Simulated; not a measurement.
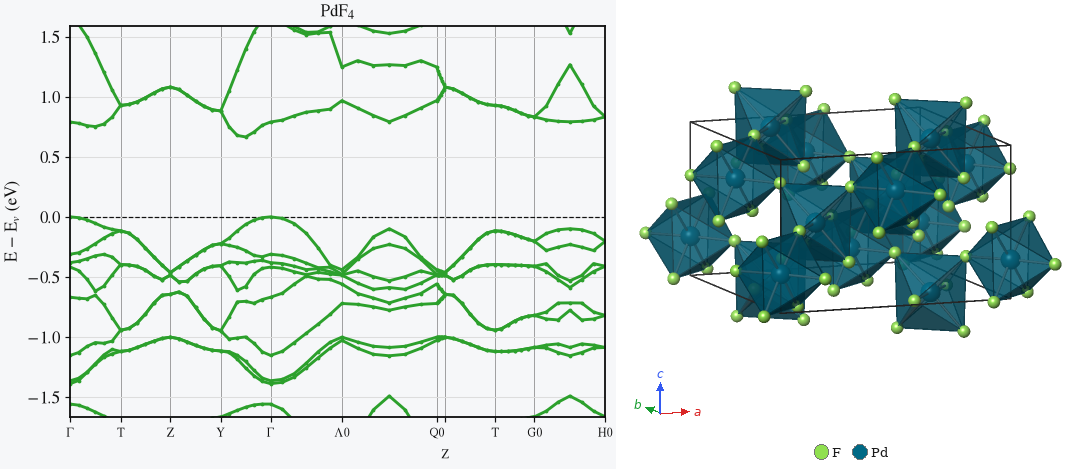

Figure made from data computed with an electronic-structure code.

Band structure, beside the structure. Energies are counted from the top of the valence band. The path runs straight from each named point to the next. The path has few k points, so lines between them are rough.

This input was run:

```
crystal:
  lattice:
    - [0.0, 4.601987, 2.902639]
    - [0.0, -4.601987, 2.902639]
    - [4.651294, 0.0, -2.902639]
  atoms:
    - { symbol: F, position: [0.289, 0.025, 0.314] }
    - { symbol: F, position: [0.711, 0.975, 0.686] }
    - { symbol: F, position: [0.725, 0.961, 0.186] }
    - { symbol: F, position: [0.775, 0.539, 0.814] }
    - { symbol: F, position: [0.788, 0.506, 0.316] }
    - { symbol: F, position: [0.19, 0.472, 0.684] }
    - { symbol: F, position: [0.222, 0.44, 0.184] }
    - { symbol: F, position: [0.256, 0.038, 0.816] }
    - { symbol: Pd, position: [0.995, 0.995, 0.0] }
    - { symbol: Pd, position: [0.745, 0.245, 0.5] }
  symmetry: { tolerance: 0.0003 }
kpoints:
  mp_grid: { grid: [6, 6, 6], shift: [0, 0, 0] }
  band_path:
    path:
      - [0.0, 0.0, 0.0]
      - [0.5, -0.5, 0.0]
      - [0.5, -0.5, 0.5]
      - [0.0, 0.0, 0.5]
      - [0.0, 0.0, 0.0]
      - [-0.44681652, -0.44681652, 0.44681652]
      - [0.44681652, -0.55318348, 0.55318348]
      - [0.5, -0.5, 0.5]
      - [0.5, -0.5, 0.0]
      - [0.25209745, -0.74790255, 0.24790255]
      - [-0.25209745, -0.25209745, 0.75209745]
    npoints: 6
magnetization:
  spin_polarized: false
scf:
  occupations: { method: gaussian, width: 0.0227 }
  lower_state_search: "off"
  max_iter: 200
hamiltonian:
  pseudopotentials: { kind: paw }
  xc: pbe
basis:
  ecutwfc: 420
  fft_grid_basis: typed
output:
  forces: true
  stress: true
  eigenvalues: true
  bader: true
  populations: true
  elf: true
  write_potential: true
  volumetric_format: npy
  dos:
    e_range: [-12, 8]
    de: 0.05
    projected: { site_lists: { F: [F], Pd: [Pd] } }
checkpoint:
  read: saved_state
```

Question: Read off the fundamental gap and say whether it is direct.

Answer: The material is gapped. The gap along this path is 0.67 eV and indirect, from the valence-band top at Γ to the conduction-band bottom between Y and Γ; the smallest direct gap is 0.73 eV, between Y and Γ.

Question: What are the direct gaps at Z, G0 and H0?

Answer: The direct gaps are 1.54 eV at Z, 1.04 eV at G0 and 1.04 eV at H0.

Question: How much do the top valence band and the lowest conduction band disperse along the path?

Answer: The top valence band spans 0.5 eV and the lowest conduction band 0.4 eV.

Question: How many bands meet at the valence-band top?

Answer: The top valence level at Γ is a single band, not degenerate (spin aside).

The atoms aren't at rest in this cell (largest force 4.4 eV/Å), so the relaxed material can differ.

The run behind this (10 atoms in its input) took 2.5 min (wall time) on one thread (processor not recorded). The program was a development build.
